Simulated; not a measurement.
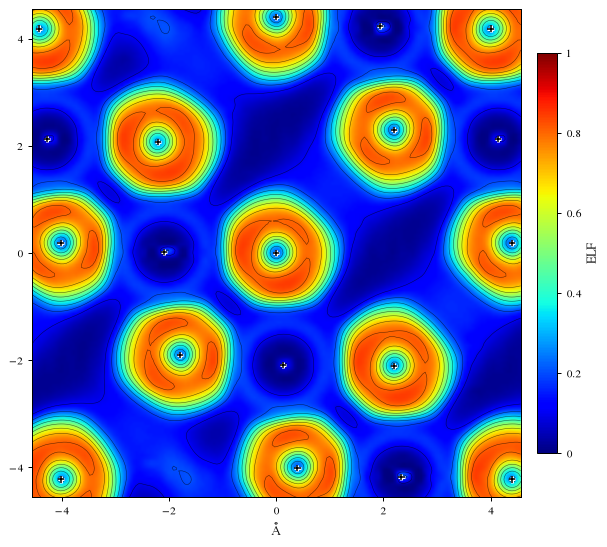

The ELF on a plane through atoms (crosses mark nuclei in the plane).

Method: DFT PBEsol, scalar-relativistic, plane waves, PAW.

Candidates:
A. Ga16O23 (cell with a defect), a = 7.54 Å, b = 7.65 Å, c = 8.42 Å, α = 72.48°, β = 75.38°, γ = 67.31°. 
B. MoS3 (slab), a = 3.14 Å, b = 3.14 Å, c = 50.73 Å, α = 90.00°, β = 90.00°, γ = 120.00°. Computed without spin polarisation.

Which system is this?

Answer. Candidate A: Ga16O23 on the (110) plane of the calculation cell, which holds Ga and O. Ga–O (1.95 Å): the ELF peaks at about 0.85 in the valence shell of O, 0.6 Å from its nucleus, and is about 0.35 at the midpoint.

Of two timed runs behind this (PBEsol relaxation), the shorter took 54 s of wall time and the longer 3.5 min, on 2 to 4 threads of Intel Xeon at 2.5 GHz (Skylake/Cascade Lake). Shared hosts; development build.
